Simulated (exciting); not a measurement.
# HfN: 6 runs along one coordinate

System: HfN (Fm-3m, 2 atoms in the cell).
Method: Kohn-Sham DFT of a periodic cell, PBE, all-electron LAPW+lo, shipped species files, no spin polarisation (exciting sodium).

The 6 runs differ only in the geometry, by an even scaling of the cell at fixed fractional positions. The structure derives from an entry of the Crystallography Open Database.

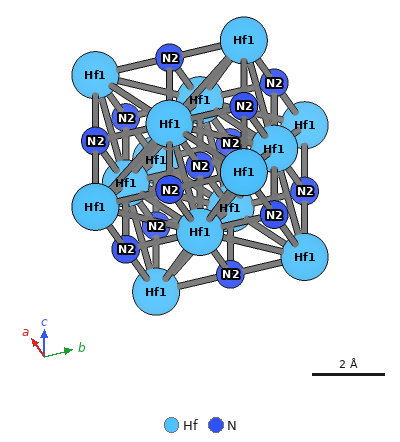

Figure 1. The structure of run 4 (ball-and-stick view of the cell 4 times as large as that of the calculation, set on its symmetry axes, seen at an oblique angle; atoms are numbered from 1 in the order of the input).

**Input of run 4**
```
<input>
  <title>HfN</title>
  <structure speciespath="./" tshift="false">
    <crystal scale="1">
      <basevect>0.000000000000 4.263222137156 4.263222137156</basevect>
      <basevect>4.263222137156 0.000000000000 4.263222137156</basevect>
      <basevect>4.263222137156 4.263222137156 0.000000000000</basevect>
    </crystal>
    <species speciesfile="Hf.xml" rmt="2.3">
      <atom coord="0.000000000000 0.000000000000 0.000000000000"/>
    </species>
    <species speciesfile="N.xml" rmt="1.45">
      <atom coord="0.500000000000 0.500000000000 0.500000000000"/>
    </species>
  </structure>
  <groundstate do="fromscratch" ngridk="10 10 10" rgkmax="7.5" gmaxvr="14" lmaxapw="10" lmaxmat="10" lmaxvr="8" xctype="GGA_PBE" stype="Fermi Dirac" swidth="0.00183747" nempty="14" ValenceRelativity="iora*" epsengy="1e-05" epspot="1e-05" maxscl="60" tforce="true" outputlevel="normal"/>
</input>
```

Command:
```bash
OMP_NUM_THREADS=1 exciting_smp
```

Run 3 has the same physical settings and fractional positions; its lattice vectors (Å) are:
```
   0.000000    2.240859    2.240859
   2.240859    0.000000    2.240859
   2.240859    2.240859    0.000000
```

**Results, with one run withheld**

| run | volume per atom (Å³) | free energy per atom, from the lowest run given (meV) |
| --- | --- | --- |
| 1 | 10.793 | 76.91 |
| 2 | 11.023 | 43.23 |
| 3 | 11.252 | ? |
| 4 | 11.482 | 5.91 |
| 5 | 11.712 | 0.00 |
| 6 | 12.171 | 10.36 |

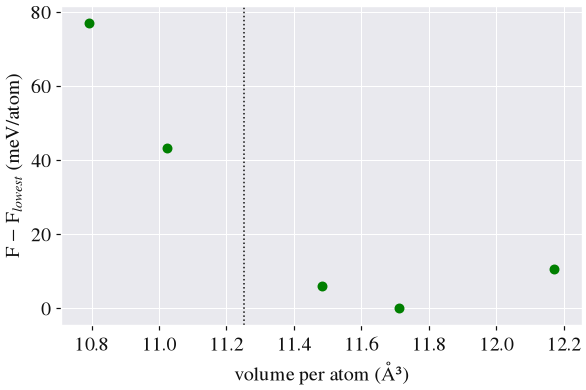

Figure 2. Free energy per atom of the runs given; the dotted line marks run 3.

What should run 3 give?

A cubic polynomial in V^(−2/3) (the Birch–Murnaghan form), fitted to the 5 runs given, misses them by at most 0.07 meV per atom. With x = V^(−2/3) − 0.19721 Å⁻², it reads F = 8.8769 + 4593.1 x + 5.8338e+05 x² + 2.9766e+05 x³ (meV per atom). At run 3 it gives 19.98 meV per atom, and the run itself gives 19.90. The fit has its minimum at 11.770 Å³ per atom, where V d²F/dV² gives 262 GPa: the bulk modulus at this level, since symmetry fixes the shape and the positions.

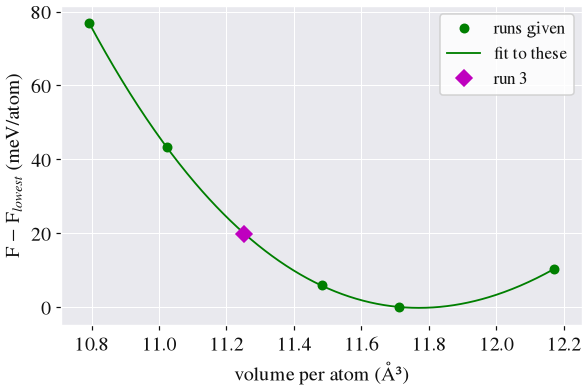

Figure 3. The fit and the withheld run.

**Some lines of the output (run 3)**
```
[...]
 DOS at Fermi energy (states/Ha/cell)       :        21.89758851
 Absolute change in total energy   (target) :  0.304268E-03  ( 0.100000E-04)
 Total energy                               :    -15152.71774336
 DOS at Fermi energy (states/Ha/cell)       :        21.89759922
 Absolute change in total energy   (target) :  0.257257E-04  ( 0.100000E-04)
 Total energy                               :    -15152.71774150
 Fermi energy                               :         0.57358208
 DOS at Fermi energy (states/Ha/cell)       :        21.89759752
 Absolute change in total energy   (target) :  0.185618E-05  ( 0.100000E-04)
 Total energy                               :    -15152.71774254
 DOS at Fermi energy (states/Ha/cell)       :        21.89759758
 Absolute change in total energy   (target) :  0.104044E-05  ( 0.100000E-04)
 Total energy                               :    -15152.71774083
 DOS at Fermi energy (states/Ha/cell)       :        21.89759714
```

Notes: Spin–orbit coupling is left out, which matters for Hf. The cell holds an odd number of electrons but the run has no spin polarisation.

Wall-clock times with 2 atoms in the input: PBE single point, 1.8 min; PBE equation of state (5 runs), 90 s to 2 min each. They ran on one thread of AMD EPYC 9R14 (Zen 4). Each time covers all that its run computed. The hosts were shared with other jobs.
